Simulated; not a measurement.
# Calculations on MgRh

## 1. Relaxation

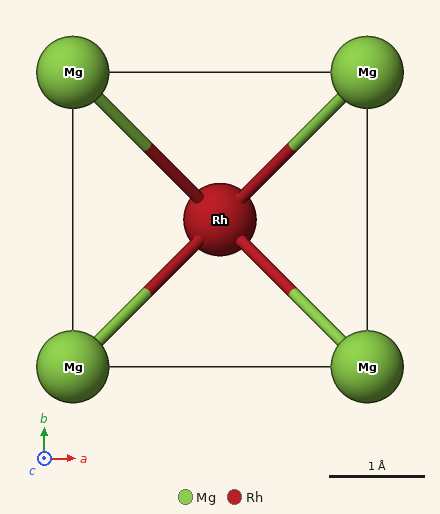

Starting structure of crystalline MgRh (set up in Pm-3m). Style: ball-and-stick. Shown: the cell of the calculation, along the c axis.

Method: DFT PBEsol, scalar-relativistic, plane waves, PAW.

The input:
```yaml
crystal:
  lattice:
    - [3.0992, 0.0, 0.0]
    - [0.0, 3.0992, 0.0]
    - [0.0, 0.0, 3.0992]
  atoms:
    - { symbol: Mg, position: [0.0, 0.0, 0.0] }
    - { symbol: Rh, position: [0.5, 0.5, 0.5] }
basis:
  ecutwfc: 420
kpoints:
  mp_grid: { grid: [14, 14, 14] }
hamiltonian:
  xc: pbesol
scf:
  occupations: { method: gaussian, width: 0.1 }
output:
  forces: true
  stress: true
  eigenvalues: true
relax:
  adjacent_minimum: "off"
  f_tol: 0.005
  max_steps: 80
  cell: { stress_tol: 0.05 }
```

Run as
```bash
dft run input.yaml --threads 1 --pin off --max-ram 2560MiB --backend cpu --events-out ev --progress --plain --runs-dir out
```

Where does the relaxation end?

Over 2 accepted moves (3 points after the start) the energy falls by 1.5 meV per atom. All forces vanish by symmetry, so only the cell relaxes. The pressure goes from −1.98 to −0.01 GPa. At 1 point the geometry stayed and the basis and grid were re-selected for the new cell (energy shift of 0.1 meV per atom at most each time). No atom moves by more than 0.005 Å relative to the cell. Cell: a = b = c 3.099 → 3.083 Å (−0.5 %). Volume −1.6 %. Some distances before and after: Mg1–Rh2 2.684 → 2.670 Å. The space group stays Pm-3m (No. 221). The run took 15 s on 1 thread of Arm Neoverse V1 (shared host), peak memory 0.35 GiB.

## 2. Relaxation

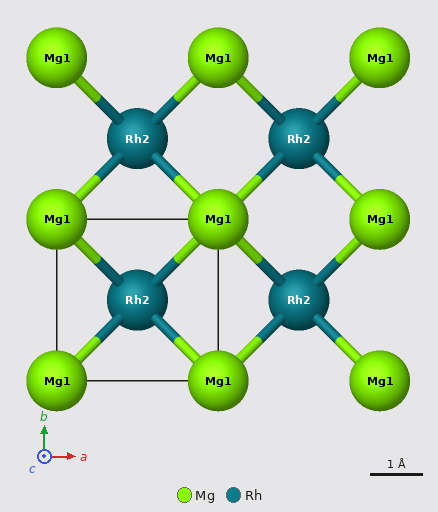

Starting structure of solid MgRh (set up in P4/mmm). The picture is a ball-and-stick view of the cell of the calculation, repeated 2 × 2 × 1 with one cell outlined, seen along the c axis.

Case: uniaxial strain along c of -4.5 %; a, b and atoms relaxed.

These are results of DFT PBEsol, scalar-relativistic, plane waves, PAW, not measurements.

Input file:
```yaml
crystal:
  lattice:
    - [3.1173332787, 0.0, 0.0]
    - [0.0, 3.1173332787, 0.0]
    - [0.0, 0.0, 2.9439340234]
  atoms:
    - { symbol: Mg, position: [0.0, 0.0, 0.0] }
    - { symbol: Rh, position: [0.5, 0.5, 0.5] }
basis:
  ecutwfc: 420
kpoints:
  mp_grid: { grid: [16, 16, 16] }
hamiltonian:
  xc: pbesol
scf:
  occupations: { method: gaussian, width: 0.1 }
output:
  forces: true
  stress: true
  eigenvalues: true
relax:
  adjacent_minimum: "off"
  f_tol: 0.008
  max_steps: 40
  cell: { stress_tol: 0.015, fix: [c, angles] }
```

Command:
```bash
dft run input.yaml --threads 1 --pin off --max-ram 2560MiB --backend cpu --events-out ev --progress --plain --runs-dir out
```

### Predict the outcome.

After 1 accepted move (2 points after the start) the energy has fallen by 0.7 meV per atom. All forces vanish by symmetry, so only the cell relaxes. Pressure: 3.43 GPa at the start and 2.08 GPa at the end. The SCF was repeated once at an unchanged geometry on a basis and grid sized afresh for the cell, which shifted the energy by less than 0.05 meV per atom at most. The atoms keep their places relative to the cell (all moves are under 0.005 Å). Cell: a = b 3.117 → 3.133 Å (+0.5 %), c unchanged at 2.944 Å. Volume +1.0 %. Among the contacts that change: Mg1–Rh2 2.651 → 2.660 Å. The space group stays P4/mmm (No. 123).

Step by step:

| step | E − E(0), meV/atom | pressure, GPa | volume, Å³/atom | note |
| --- | --- | --- | --- | --- |
| 0 | 0.00 | 3.43 | 14.304 |  |
| 1 | -0.62 | 2.08 | 14.448 |  |
| 2 | -0.65 | 2.08 | 14.448 | same geometry, new basis |

## 3. Series

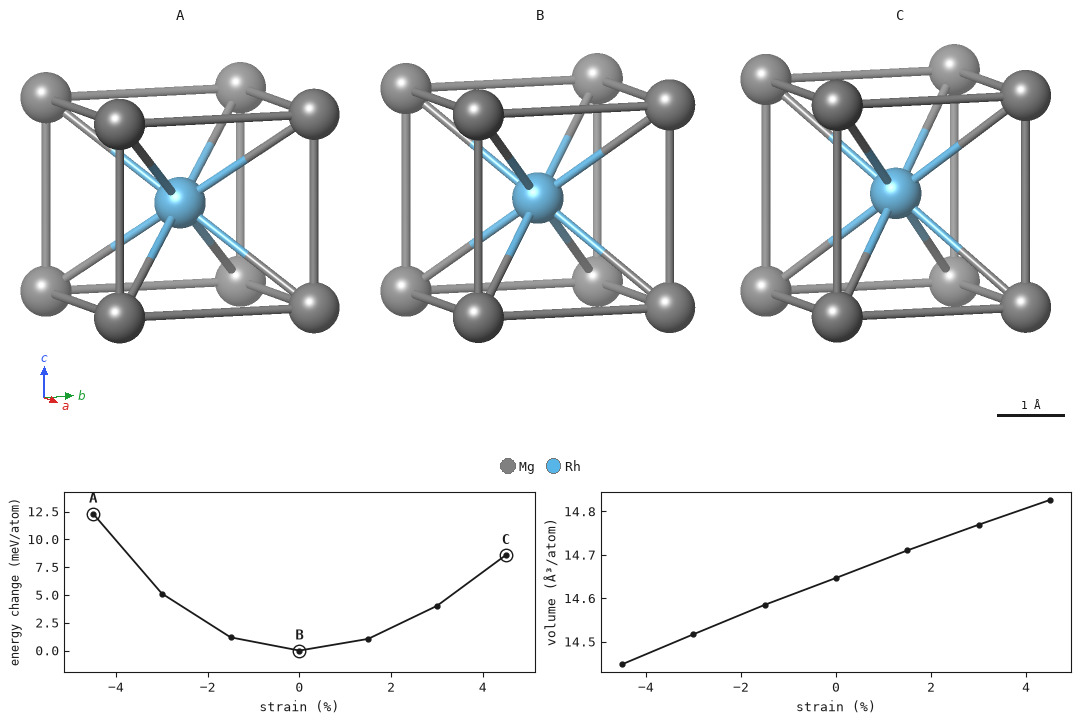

Members of a series of calculations on crystalline MgRh (set up in Pm-3m), marked on the first curve. A ball-and-stick model of the cell of the calculation, seen slightly off an axis.

All numbers below come from DFT PBEsol, scalar-relativistic, plane waves, PAW. Set-up: plane-wave cutoff 420 eV; k-point mesh 16 × 16 × 16; occupations gaussian; smearing width 0.1 eV; no spin polarisation.

Describe the series.

Uniaxial strain along c; a, b and atoms relaxed. A (strain −4.5 %): energy change 12.3 meV/atom, volume 14.45 Å³ per atom. B (strain 0.0 %): energy change 0.0 meV/atom, volume 14.65 Å³ per atom. C (strain 4.5 %): energy change 8.6 meV/atom, volume 14.83 Å³ per atom. The rest compares A with C. The volume changes by +2.6 %, with a = b 3.133 → 3.034 Å (−3.2 %), c 2.944 → 3.221 Å (+9.4 %). Near-neighbour distances before and after: Mg–Mg 2.944 → 3.221 Å, Rh–Rh 2.944 → 3.221 Å, Mg–Mg 3.133 → 3.034 Å.
